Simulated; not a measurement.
**Two runs on GaSb**

System: GaSb (2 atoms in the cell).
Method of run A: Kohn-Sham DFT of a periodic cell, revPBE with D4, built-in PAW, no spin polarisation.

The structure derives from an entry of the Crystallography Open Database. Text and figures count atoms from 1; the logs count them from 0 in places.

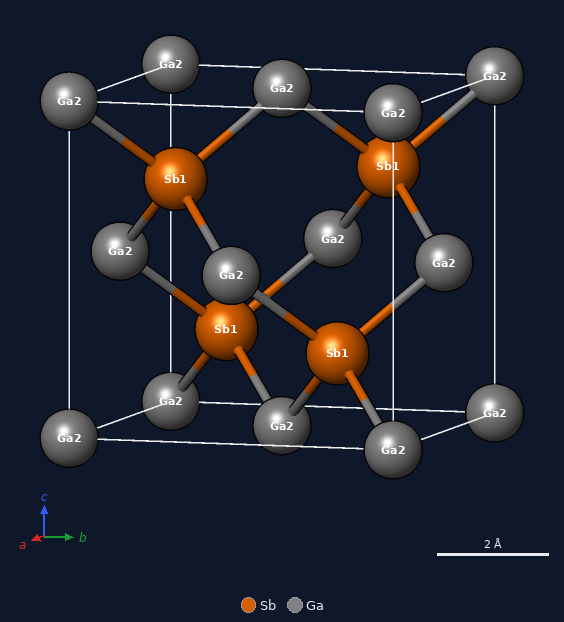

Figure 1. The starting structure (ball-and-stick view of the cell 4 times as large as that of the calculation, set on its symmetry axes, seen slightly off an axis; atoms are numbered from 1 in the order of the input). Near neighbours in the crystal (not all of them lie inside the picture): Sb has 4 Ga at 2.65 Å; Ga has 4 Sb at 2.65 Å.

The input, run A:
```yaml
crystal:
  lattice:
    - [0.0, 3.059, 3.059]
    - [3.059, 0.0, 3.059]
    - [3.059, 3.059, 0.0]
  atoms:
    - { symbol: Sb, position: [0.75, 0.75, 0.75] }
    - { symbol: Ga, position: [0.0, 0.0, 0.0] }
hamiltonian:
  xc: revpbe
  pseudopotentials: { kind: paw }
  dispersion: d4
kpoints:
  mp_grid: { grid: [8, 8, 8] }
scf:
  occupations: { method: fermi_dirac, width: 0.05 }
output:
  forces: true
  stress: true
  eigenvalues: true
  write_density: true
  write_potential: true
  elf: true
  volumetric_format: npy
relax:
  f_tol: 0.01
  max_steps: 40
  cell: { stress_tol: 0.05 }
```

Command:
```bash
dft run input.yaml --threads 2 --pin off --max-ram 5632MiB --backend cpu --events-out ev --progress --plain --runs-dir out
```

Hardware: 2 threads of Intel Xeon @ 2.70GHz, 189 GiB of memory available, shared host.

Output, shortened to warnings, some set-up lines, iterations and results (run A):
```
Basis set: ecut = 420 eV, 1139 PW (Γ), exchange–correlation on 60×60×60 points (8 copies of the dense FFT grid, shifted against one another)
Symmetry: 24 space group operations
k-points: 29 of 512 (time reversal used)
Initial density: superposition of atomic densities (neutral atoms: chi_scale 0, normalization atom), corrected by the library's trained network
[...]
SCF iter   1: F=—  HF=-10279.322147 eV  |F-HF|=—  |Δ(HF+E_count)|=         —  Δρ=2.42e-3  dr2=1.49e-3  ethr=1.77e-3  ⟨swp⟩=6.1  Hψ=2664  notcnv=0
SCF iter   2: F=—  HF=-10279.320678 eV  |F-HF|=—  |Δ(HF+E_count)|=   1.47e-3  Δρ=7.02e-4  dr2=3.83e-4  ethr=5.32e-6  ⟨swp⟩=2.2  Hψ=1179  notcnv=0
SCF iter   3: F=—  HF=-10279.320598 eV  |F-HF|=—  |Δ(HF+E_count)|=   8.05e-5  Δρ=5.48e-4  dr2=2.30e-4  ethr=1.37e-6  ⟨swp⟩=2.0  Hψ=667  notcnv=0
SCF iter   4: F=—  HF=-10279.320606 eV  |F-HF|=—  |Δ(HF+E_count)|=   8.59e-6  Δρ=1.90e-4  dr2=3.63e-5  ethr=8.22e-7  ⟨swp⟩=2.0  Hψ=639  notcnv=0
SCF iter   5: F=—  HF=-10279.320616 eV  |F-HF|=—  |Δ(HF+E_count)|=   9.67e-6  Δρ=7.66e-5  dr2=6.82e-6  ethr=1.30e-7  ⟨swp⟩=2.0  Hψ=623  notcnv=0
[... 20 lines ...]
SCF iter   4: F=—  HF=-10279.322060 eV  |F-HF|=—  |Δ(HF+E_count)|=   1.90e-9  Δρ=5.87e-7  dr2=2.16e-10  ethr=4.81e-12  ⟨swp⟩=2.0  Hψ=786  notcnv=0
SCF iter   5: F=—  HF=-10279.322060 eV  |F-HF|=—  |Δ(HF+E_count)|=  3.82e-11  Δρ=2.76e-7  dr2=2.41e-11  ethr=1.00e-12  ⟨swp⟩=2.0  Hψ=793  notcnv=0
SCF iter   6: F=-10279.322060 eV  HF=-10279.322060 eV  |F-HF|=3.64e-12  |Δ(HF+E_count)|=  8.19e-11  Δρ=6.69e-8  dr2=2.19e-12  ethr=1.00e-12  ⟨swp⟩=6.2  Hψ=2247  notcnv=0
SCF 4 converged in 6 iterations: F = -10279.322060 eV  dr2 = 2.19e-12
relax step   4: F+E_penalty+E_count = -10279.32206022 eV  Δ(F+E_penalty+E_count) = +1.638e-4 eV  max|allowed force component| = 4.395e-17 eV/Å  Δτ_max = 0.0000 Å  P = -0.005 …
basis re-selected at this cell: Δ(F+E_penalty+E_count) = +1.638e-4 eV, ΔP = +0.002 GPa vs the last step (what re-selecting the basis moved, of the pressure what is left beyond the Pulay correction that the steps carried, after the strain that the cell walked since its last selection, with what the …
SCF converged after 6 iterations
Free energy (F): -10279.322060 eV
Harris-Foulkes:  -10279.322060 eV  (|F-HF|=3.64e-12)
Internal energy: -10279.321789 eV  (E = F + TS)
E sigma→0 (E₀):  -10279.321924 eV
Entropy (-TS):   -0.000272 eV (-0.136 meV/atom)
Fermi energy:    8.081108 eV
--- Per-component energies (eV) ---
  E_band       = -254.780291
  E_kinetic    = 323.168667
  E_local      = -3896.993487  (includes V_loc(G=0)·N_el)
  E_nonlocal   = 786.834001
  E_hartree    = 1796.127997
  E_xc         = -207.666858
  E_vxc        = -153.939625  (∫ρ·V_xc dr)
  E_paw        = -6575.130106  (= ΣΔE_a)
  E_vpaw       = -906.105687  (= ΣTr[D̂ρ^β])
  E_aug_tail   = -0.000103  (compensation charges beyond the density's cutoff)
  E_ewald      = -2504.224380
  E_disp       = -1.341238  (pairwise vdW)
  E_core_change = -0.096281  (= ΣΔE_core)
  E_smearing   = -0.000272  (= −TS)
  E_closure    = -0.000000  (closes the sum)
  Σ components = -10279.322060   (vs F -10279.322060, Δ=0.00e0)
--- Forces (eV/Å), atoms counted from 1 ---
  atom   1  Sb     0.00000000     0.00000000    -0.00000000
  atom   2  Ga    -0.00000000     0.00000000     0.00000000
  max |Σ_I F_I| component: 5.55e-17 eV/Å
--- Stress (GPa, compression-positive) ---
       -0.005079       0.000000       0.000000
       -0.000000      -0.005079       0.000000
        0.000000       0.000000      -0.005079
  P = ⅓ Tr σ = -0.0051 GPa (-0.051 kbar)
--- Relaxed structure (3 steps of the walk, 3 accepted, 1 SCFs on fresh bases) ---
  F+E_penalty+E_count = -10279.32206022 eV   max|allowed force component| = 4.395e-17 eV/Å   (the final SCF, on the basis selected at the relaxed cell)
  cell:  # Å, volume = 56.5452 Å³
    - [9.935975464146402e-34, 3.046411776582841, 3.046411776582841]
    - [3.046411776582841, 5.732293537007538e-33, 3.046411776582841]
    - [3.046411776582841, 3.046411776582841, 9.120715938883105e-33]
  atoms:
    - { symbol: Sb, position: [0.7499999999999999, 0.7499999999999999, 0.7499999999999999] }
[...]
```

Run B used a changed input.

The two runs side by side:

| quantity | run A | run B |
| --- | --- | --- |
| outcome | converged | converged |
| free energy per atom (eV) | −5139.6610 | −5139.6267 |
| gap on the mesh (eV) | 0.19 | 0.17 |
| pressure (GPa) | −0.01 | 0.00 |
| volume per atom (Å³) | 28.27 | 28.39 |
| largest force (eV/Å) | 0.000 | 0.000 |
| SCF iterations | 22 | 20 |
| irreducible k-points | 29 | 29 |
| wall time (shared host) | 13 s | 13 s |

Which change of the input explains these differences?

The change (lines with − go, lines with + come):
```diff
-  dispersion: d4
+  dispersion: d3bj
```

The total energies belong to different models, so their difference says nothing on which is more stable or more accurate. The volume per atom goes from 28.27 to 28.39 Å³. The SCF takes 20 iterations over all geometry steps against 22.

Output, shortened to warnings, some set-up lines, iterations and results (run B):
```
Basis set: ecut = 420 eV, 1139 PW (Γ), exchange–correlation on 60×60×60 points (8 copies of the dense FFT grid, shifted against one another)
Symmetry: 24 space group operations
k-points: 29 of 512 (time reversal used)
Initial density: superposition of atomic densities (neutral atoms: chi_scale 0, normalization atom), corrected by the library's trained network
[...]
SCF iter   1: F=—  HF=-10279.254171 eV  |F-HF|=—  |Δ(HF+E_count)|=         —  Δρ=2.42e-3  dr2=1.49e-3  ethr=1.77e-3  ⟨swp⟩=6.1  Hψ=2664  notcnv=0
SCF iter   2: F=—  HF=-10279.252701 eV  |F-HF|=—  |Δ(HF+E_count)|=   1.47e-3  Δρ=7.02e-4  dr2=3.83e-4  ethr=5.32e-6  ⟨swp⟩=2.2  Hψ=1179  notcnv=0
SCF iter   3: F=—  HF=-10279.252621 eV  |F-HF|=—  |Δ(HF+E_count)|=   8.05e-5  Δρ=5.48e-4  dr2=2.30e-4  ethr=1.37e-6  ⟨swp⟩=2.0  Hψ=667  notcnv=0
SCF iter   4: F=—  HF=-10279.252629 eV  |F-HF|=—  |Δ(HF+E_count)|=   8.59e-6  Δρ=1.90e-4  dr2=3.63e-5  ethr=8.22e-7  ⟨swp⟩=2.0  Hψ=639  notcnv=0
SCF iter   5: F=—  HF=-10279.252639 eV  |F-HF|=—  |Δ(HF+E_count)|=   9.67e-6  Δρ=7.66e-5  dr2=6.82e-6  ethr=1.30e-7  ⟨swp⟩=2.0  Hψ=623  notcnv=0
[... 18 lines ...]
SCF iter   3: F=—  HF=-10279.253317 eV  |F-HF|=—  |Δ(HF+E_count)|=   7.42e-9  Δρ=1.10e-6  dr2=2.46e-10  ethr=2.55e-11  ⟨swp⟩=2.0  Hψ=784  notcnv=0
SCF iter   4: F=—  HF=-10279.253317 eV  |F-HF|=—  |Δ(HF+E_count)|=  7.17e-10  Δρ=3.68e-7  dr2=7.39e-11  ethr=1.00e-12  ⟨swp⟩=2.0  Hψ=931  notcnv=0
SCF iter   5: F=-10279.253317 eV  HF=-10279.253317 eV  |F-HF|=2.36e-11  |Δ(HF+E_count)|=  1.82e-12  Δρ=1.75e-7  dr2=8.73e-12  ethr=1.00e-12  ⟨swp⟩=4.4  Hψ=2497  notcnv=0
SCF 4 converged in 5 iterations: F = -10279.253317 eV  dr2 = 8.73e-12
relax step   4: F+E_penalty+E_count = -10279.25331689 eV  Δ(F+E_penalty+E_count) = +9.776e-5 eV  max|allowed force component| = 4.626e-17 eV/Å  Δτ_max = 0.0000 Å  P = -0.002 …
basis re-selected at this cell: Δ(F+E_penalty+E_count) = +9.776e-5 eV, ΔP = +0.001 GPa vs the last step (what re-selecting the basis moved, of the pressure what is left beyond the Pulay correction that the steps carried, after the strain that the cell walked since its last selection, with what the …
SCF converged after 5 iterations
Free energy (F): -10279.253317 eV
Harris-Foulkes:  -10279.253317 eV  (|F-HF|=2.36e-11)
Internal energy: -10279.253002 eV  (E = F + TS)
E sigma→0 (E₀):  -10279.253159 eV
Entropy (-TS):   -0.000315 eV (-0.157 meV/atom)
Fermi energy:    8.016111 eV
--- Per-component energies (eV) ---
  E_band       = -255.996687
  E_kinetic    = 323.064205
  E_local      = -3902.344617  (includes V_loc(G=0)·N_el)
  E_nonlocal   = 786.822439
  E_hartree    = 1798.219088
  E_xc         = -207.616213
  E_vxc        = -153.868455  (∫ρ·V_xc dr)
  E_paw        = -6575.130038  (= ΣΔE_a)
  E_vpaw       = -906.108386  (= ΣTr[D̂ρ^β])
  E_aug_tail   = -0.000097  (compensation charges beyond the density's cutoff)
  E_ewald      = -2500.904726
  E_disp       = -1.266763  (pairwise vdW)
  E_core_change = -0.096281  (= ΣΔE_core)
  E_smearing   = -0.000315  (= −TS)
  E_closure    = 0.000000  (closes the sum)
  Σ components = -10279.253317   (vs F -10279.253317, Δ=0.00e0)
--- Forces (eV/Å), atoms counted from 1 ---
  atom   1  Sb     0.00000000     0.00000000    -0.00000000
  atom   2  Ga    -0.00000000    -0.00000000     0.00000000
  max |Σ_I F_I| component: 1.62e-17 eV/Å
--- Stress (GPa, compression-positive) ---
       -0.002410       0.000000       0.000000
       -0.000000      -0.002410       0.000000
        0.000000       0.000000      -0.002410
  P = ⅓ Tr σ = -0.0024 GPa (-0.024 kbar)
--- Relaxed structure (3 steps of the walk, 3 accepted, 1 SCFs on fresh bases) ---
  F+E_penalty+E_count = -10279.25331689 eV   max|allowed force component| = 4.626e-17 eV/Å   (the final SCF, on the basis selected at the relaxed cell)
  cell:  # Å, volume = 56.7707 Å³
    - [1.5477192549920358e-33, 3.0504555271287117, 3.0504555271287117]
    - [3.0504555271287117, 8.273610338414216e-33, 3.0504555271287117]
    - [3.0504555271287117, 3.0504555271287117, 8.356410133948769e-33]
  atoms:
    - { symbol: Sb, position: [0.7499999999999999, 0.7499999999999999, 0.7499999999999999] }
[...]
```

For both runs: Points of doubt noted for this run: forces on files of another functional.
